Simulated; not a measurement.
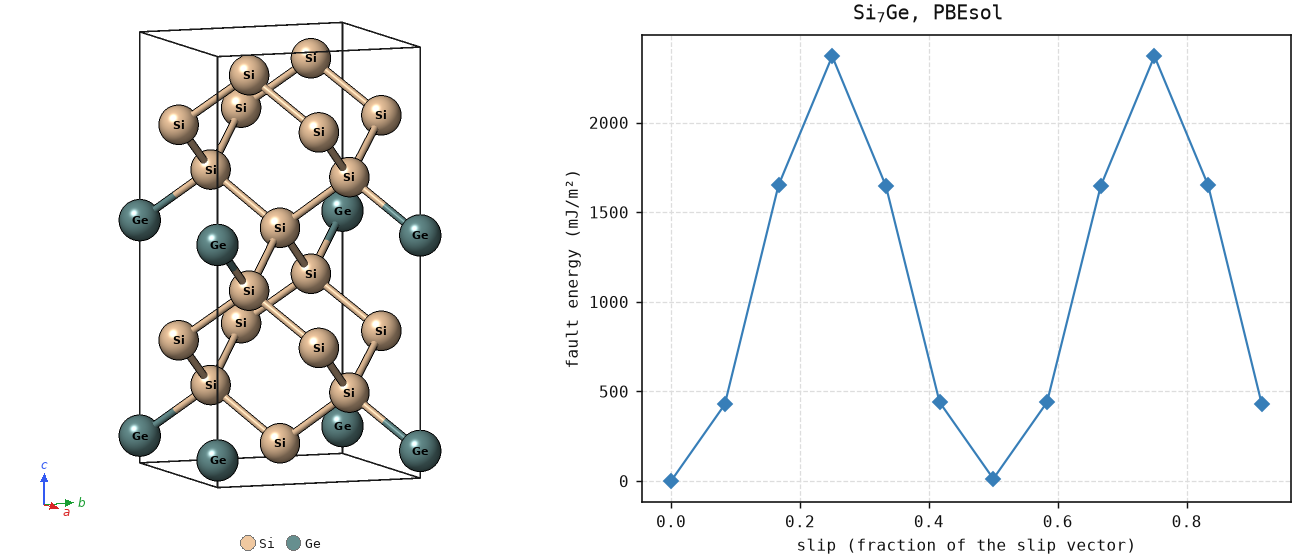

Plotted: fault energy against slip for Si₇Ge, space group P-43m (No. 215). The cell is drawn beside the plot.

Structure:
```xyz
16
Lattice="0.0000 -5.4592 0.0000 0.0000 0.0000 -5.4592 10.9184 0.0000 0.0000" Properties=species:S:1:pos:R:3 pbc="T T T"
Si    7.5276   -4.0802   -4.0802
Si    2.0685   -4.0802   -4.0802
Si    6.1487   -2.7296   -2.7296
Si    0.6895   -2.7296   -2.7296
Si    8.8783   -2.7296   -5.4592
Si    3.4191   -2.7296   -5.4592
Si    8.8783   -5.4592   -2.7296
Si    3.4191   -5.4592   -2.7296
Si   10.2289   -4.0802   -1.3790
Si    4.7697   -4.0802   -1.3790
Si   10.2289   -1.3790   -4.0802
Si    4.7697   -1.3790   -4.0802
Si    7.5276   -1.3790   -1.3790
Si    2.0685   -1.3790   -1.3790
Ge    6.1487   -5.4592   -5.4592
Ge    0.6895   -5.4592   -5.4592
```

Method: rigid slide of a crystal across a plane by tilting cell vector c, one fault a cell, unrelaxed, by plane-wave density functional theory with PAW datasets, free energies less that of the undisturbed cell; scalar-relativistic. Level: PBEsol, no spin polarisation.

wave cutoff 420 eV; k mesh 6×6×3; occupations Gaussian; smearing width 0.03 eV; k shift (0, 0, 0) (mesh steps); start relaxed; height of the cut 0 (fraction of cell vector c); slip vector (1, 1) (multiples of cell vectors a and b).

The points at slip 0.5833, 0.6667, 0.75, 0.8333 and 0.9167 follow from computed ones by symmetry.

From this curve and the settings, what does the calculation give for the shear traction and gap on the k mesh at the same points?

The shear traction goes from 0.00 GPa at slip 0.0000 to −13.81 GPa at 0.9167, not monotonically, with a high of 19.25 GPa at 0.1667 and a low of −19.25 GPa at 0.8333. The gap on the k mesh is closed at 6 of the 12 points and is largest, 0.391 eV, at 0.5000.

```
slip (fraction of the slip vector)  shear traction (GPa)  gap on the k mesh (eV)
                            0.0000                  0.00                   0.279
                            0.0833                 13.81                   0.013
                            0.1667                 19.25                   0.000
                            0.2500                  0.19                   0.000
                            0.3333                -18.88                   0.000
                            0.4167                -13.90                   0.009
                            0.5000                  0.00                   0.391
                            0.5833                 13.90                   0.009
                            0.6667                 18.88                   0.000
                            0.7500                 -0.19                   0.000
                            0.8333                -19.25                   0.000
                            0.9167                -13.81                   0.013
```

Note: gap closes along the scan on a mesh chosen for the insulator; narrow smearing for a metal; odd k mesh can miss points on the zone edge.

Run times: 7 of the runs behind this (PBEsol single point; inputs of 16 atoms) took 16 to 31 s of wall time each (median 28 s), on 2 threads of Intel Xeon Platinum 8175M (Skylake/Cascade Lake). Launch command: `dft run input.yaml --threads 2 --pin off --max-ram 5120MiB --backend cpu --events-out ev --progress --plain --runs-dir out`. The hosts were shared with other jobs. The program was a development build.
